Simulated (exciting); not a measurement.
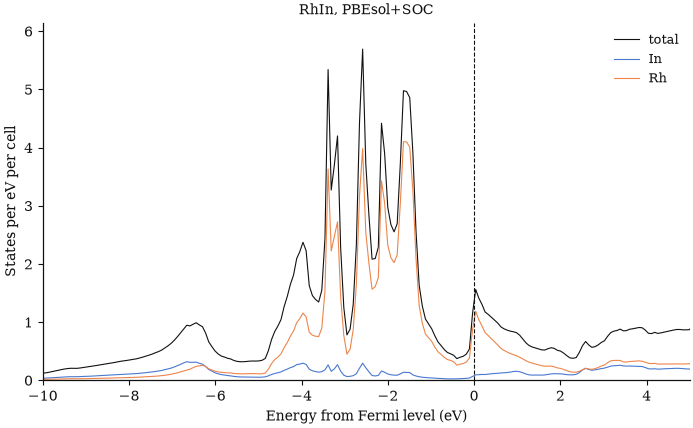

Density of states. Energies are counted from the Fermi level. The partial curves are projected inside the muffin-tin spheres; the rest of the total lies in parts that aren't drawn and between the spheres.

System: CsCl-type RhIn, space group Pm-3m (No. 221), 2 atoms in the cell.

```
In Rh
1.0
     3.19600    0.00000    0.00000
     0.00000    3.19600    0.00000
     0.00000    0.00000    3.19600
In Rh
1 1
Cartesian
  1.5980 1.5980 1.5980
  0.0000 0.0000 0.0000
```

exciting; PBEsol with D2 dispersion, all-electron LAPW+lo, shipped species files, valence relativity iora*, spin-orbit coupling, no magnetisation, 8×8×8 k mesh in the self-consistent step, Gaussian smearing of 0.05 eV.

> Metal or insulator, and how many states lie at the Fermi level?

It is a metal. The density of states is about 1.2 per eV and cell at the Fermi level (mean within 0.1 eV) and changes fast nearby: within 0.3 eV it runs from 0.4 to 1.6 per eV and cell.

The density of states comes from the program's own step for it, whose mesh and broadening can differ from those of the self-consistent step.

Run time: the exciting run behind this (2 atoms in its input) needed 5.2 min (wall time) on one thread of Arm Neoverse V2. The host was shared with other jobs.
